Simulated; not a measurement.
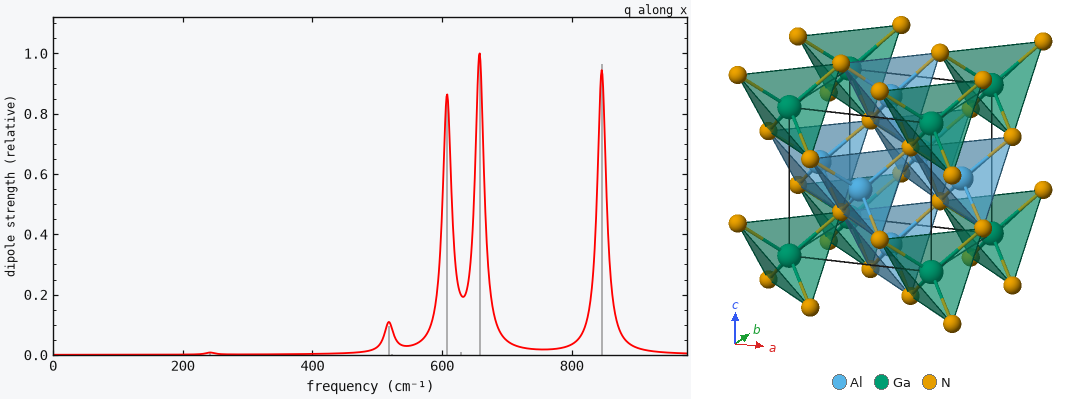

The figure shows the polar optical modes, transverse and longitudinal, approaching the zone centre along x for Al₃GaN₄, space group P-43m (No. 215). Lines are broadened by Lorentzians of 17 cm⁻¹ full width; the spectrum is scaled to its strongest line. The conventional cell is drawn beside the plot.

Structure:
```yaml
crystal:
  lattice:
    - [4.40714, 0.00000, 0.00000]
    - [0.00000, 4.40714, 0.00000]
    - [0.00000, 0.00000, 4.40714]
  atoms:
    - { symbol: Al, position: [0.50000, 0.50000, 0.00000] }
    - { symbol: Al, position: [0.50000, 0.00000, 0.50000] }
    - { symbol: Al, position: [0.00000, 0.50000, 0.50000] }
    - { symbol: Ga, position: [0.00000, 0.00000, 0.00000] }
    - { symbol: N, position: [0.74471, 0.74471, 0.25529] }
    - { symbol: N, position: [0.74471, 0.25529, 0.74471] }
    - { symbol: N, position: [0.25529, 0.74471, 0.74471] }
    - { symbol: N, position: [0.25529, 0.25529, 0.25529] }
```

How it was computed, with an electronic-structure code: optical phonons of an insulator on the approach to the zone centre along x, y and z with the field of polar modes, imaginary frequencies are negative; plane waves with PAW datasets. Level: PBEsol, no spin polarisation.

wave cutoff 420 eV; k mesh 6×6×6; occupations fixed; pressure 0 GPa.

Q: Which of the stronger lines are transverse and which longitudinal?

A: The transverse (TO, twofold) lines lie at 517.8, 607.7 and 657.8 and the longitudinal (LO) ones at 846.3 cm⁻¹, the same along x, y and z by the cubic symmetry.

Time and hardware: a run of the PBEsol phonon calculation behind this needed 2.2 min of wall time on 2 threads of Intel Xeon at 2.7 GHz, with a peak memory of 1.4 GiB. Command: `dft run input.yaml --threads 2 --pin off --max-ram 7168MiB --backend cpu --events-out ev --progress --plain --runs-dir out`. The host was shared, and the program was a development build.
